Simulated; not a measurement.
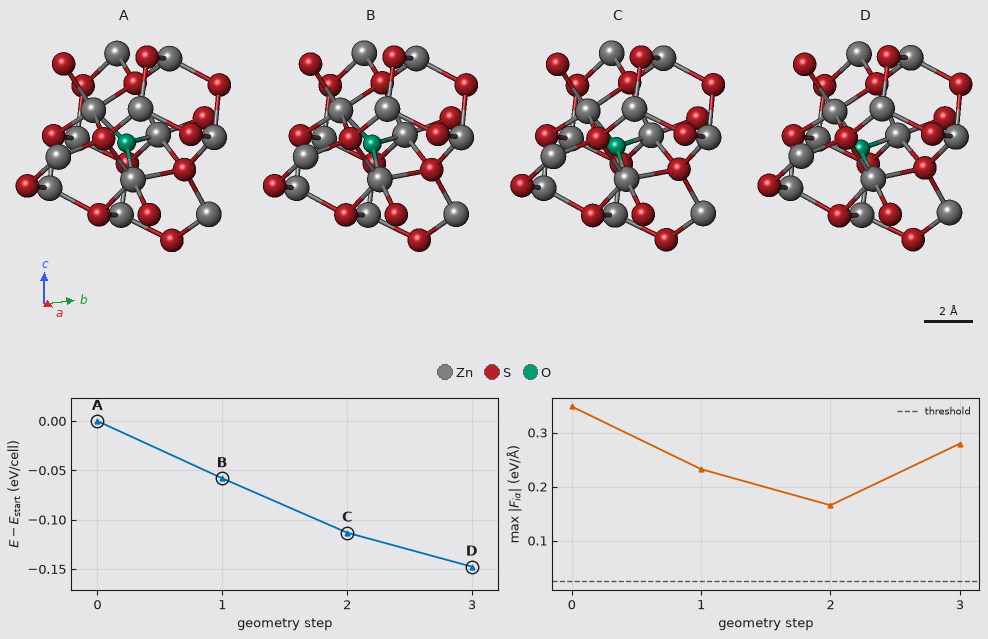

Frames of a relaxation of a defect cell of composition Zn24S24O (cell charge −1), marked on the history of the run. The picture is a ball-and-stick view of the atoms within 5.0 Å of the atom that moves most (axes of the cell of the calculation (origin shifted)), seen from a free direction.

Case: O interstitial, charge -1, atoms relaxed at the host's cell.

The calculation used DFT PBE, scalar-relativistic, plane waves, PAW. (plane-wave cutoff 420 eV; k-point mesh 2 × 2 × 2; occupations gaussian; smearing width 0.01 eV; mesh shifted by (0.5, 0.5, 0.5); collinear spin; atoms relaxed in a fixed cell; force threshold 0.025 eV/Å; at most 45 steps)

### What happens along the run?

The run was cut off at its time limit before it had confirmed the relaxation, so the last structure need not be the relaxed one. After 3 geometry steps the energy has fallen by 0.148 eV per cell of the calculation. The largest force component goes from 0.35 to 0.28 eV/Å. The atom that moves furthest is the O atom (0.47 Å along [−1 −1 −1]). By element the largest moves are O 0.47 Å, Zn 0.09 Å, S 0.08 Å. The cell doesn't change. Near-neighbour distances that change, for instance: S–Zn 2.441 → 2.492 Å, S–Zn 2.438 → 2.411 Å, S–Zn 2.406 → 2.423 Å, S–Zn 2.339 → 2.356 Å. Among the angles between lasting bonds that change: S–Zn–O 165.3° → 177.5°, S–Zn–O 93.3° → 82.8°, Zn–O–Zn 119.7° → 112.9°. From step 0 to 1: the O atom moves most (0.09 Å), energy −58.0 meV per cell of the calculation. From step 1 to 2: the O atom moves most (0.20 Å), energy −55.1 meV per cell of the calculation. From step 2 to 3: the O atom moves most (0.19 Å), energy −34.5 meV per cell of the calculation.

```json
{"step": "0", "E − E(0), meV/atom": "0.00", "largest force component, eV/Å": "0.3485"}
{"step": "1", "E − E(0), meV/atom": "-1.18", "largest force component, eV/Å": "0.2325"}
{"step": "2", "E − E(0), meV/atom": "-2.31", "largest force component, eV/Å": "0.1657"}
{"step": "3", "E − E(0), meV/atom": "-3.01", "largest force component, eV/Å": "0.2797"}
```

Limits of the set-up: the cell is charged, on a uniform background, and energies carry no finite-size correction.

The PBE relaxation behind this (49 atoms in its input) was stopped at its time limit after 14 min of wall time on 4 threads of Arm Neoverse V1, with a peak memory of 4.5 GiB. Command: `dft run input.yaml --threads 4 --pin off --max-ram 6144MiB --backend cpu --events-out ev --progress --plain --runs-dir out`. The machine was shared, and the program was a development build.
